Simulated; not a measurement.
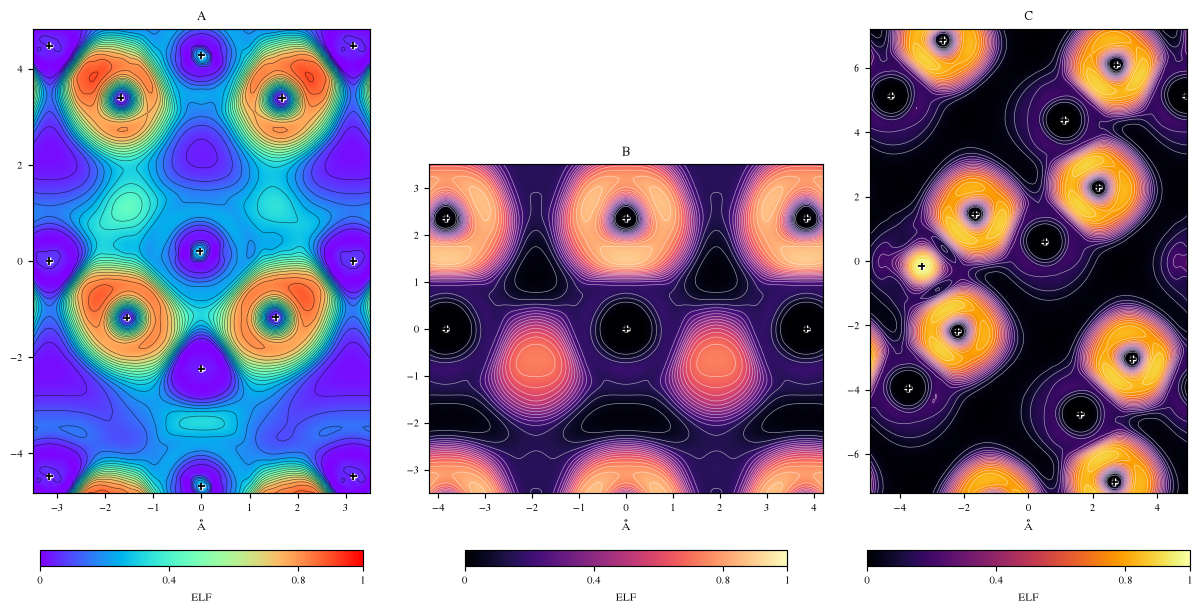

The ELF of 3 systems, each on a plane through atoms (crosses mark nuclei in the plane).

The calculation used DFT PBE, scalar-relativistic, plane waves, PAW.

System 1: ZnS, the (100) plane of the conventional cell. Space group P6₃mc; a structure from a database of computed crystals, not necessarily the ambient phase.

System 2: Al5Ga4N8 (cell with a defect), the (011) plane of the calculation cell. Spin-polarised.

System 3: Zn17CoS18 (cell charge −1, with a compensating background) (cell with a defect), the (011̄) plane of the calculation cell. Spin-polarised.

```
Co Zn S
1.0
    -5.76610   -3.32906    6.30464
     5.76610   -3.32906    6.30464
     0.00000    6.65812    6.30464
Co Zn S
1 17 18
Direct
  0.54624 0.21250 0.23481
  0.55458 0.88945 0.55560
  0.22796 0.55070 0.21759
  0.88435 0.89433 0.21760
  0.22307 0.22103 0.55557
  0.55404 0.55191 0.89288
  0.22271 0.88915 0.88870
  0.88951 0.55596 0.55406
  0.88557 0.22050 0.89282
  0.61434 0.60597 0.27803
  0.61443 0.28084 0.60265
  0.27715 0.94359 0.27933
  0.93960 0.28076 0.27804
  0.27944 0.61034 0.60985
  0.61451 0.94903 0.94758
  0.28260 0.28093 0.94758
  0.94391 0.94588 0.60985
  0.94472 0.61115 0.94472
  0.67716 0.34347 0.33964
  0.67991 0.01491 0.68057
  0.34830 0.67887 0.34570
  0.01242 0.01472 0.34569
  0.34850 0.34634 0.68057
  0.68095 0.68224 0.01287
  0.34732 0.01373 0.01378
  0.01458 0.68103 0.67956
  0.01580 0.34737 0.01290
  0.73620 0.73680 0.40189
  0.73689 0.40330 0.73475
  0.39861 0.06503 0.40679
  0.07039 0.40265 0.40194
  0.40301 0.73432 0.73713
  0.72874 0.07864 0.07479
  0.41221 0.39504 0.07482
  0.06794 0.06943 0.73708
  0.06964 0.73599 0.06994
```

> Match each panel to its system.

Panel A is system 2, Al5Ga4N8: the plane holds Al, Ga and N. Al–N (1.84 Å): the ELF peaks at about 0.90 between the atoms. Panel B is system 1, ZnS: the plane holds Zn and S. Zn–S (2.36 Å): the ELF peaks at about 0.90 in the valence shell of S, 0.9 Å from its nucleus, and is about 0.55 at the midpoint. Panel C is system 3, Zn17CoS18: the plane holds Co, Zn and S. Zn–S (2.36 Å): the ELF peaks at about 0.90 in the valence shell of S, 0.8 Å from its nucleus, and is about 0.55 at the midpoint.

Wall times: PBE cell relaxation (4 atoms), 35 s on one thread of Arm Neoverse V2; PBE relaxation (2 runs, 17 to 36 atoms), 44 s to 2.4 min each on 4 threads of AMD EPYC 9R45 (Zen 5). Launch command of the longest: `dft run input.yaml --threads 4 --pin off --max-ram 10240MiB --backend cpu --events-out ev --progress --plain --runs-dir out`. The times give a sense of scale, and aren't a controlled comparison. The hosts were shared, and the program was a development build.
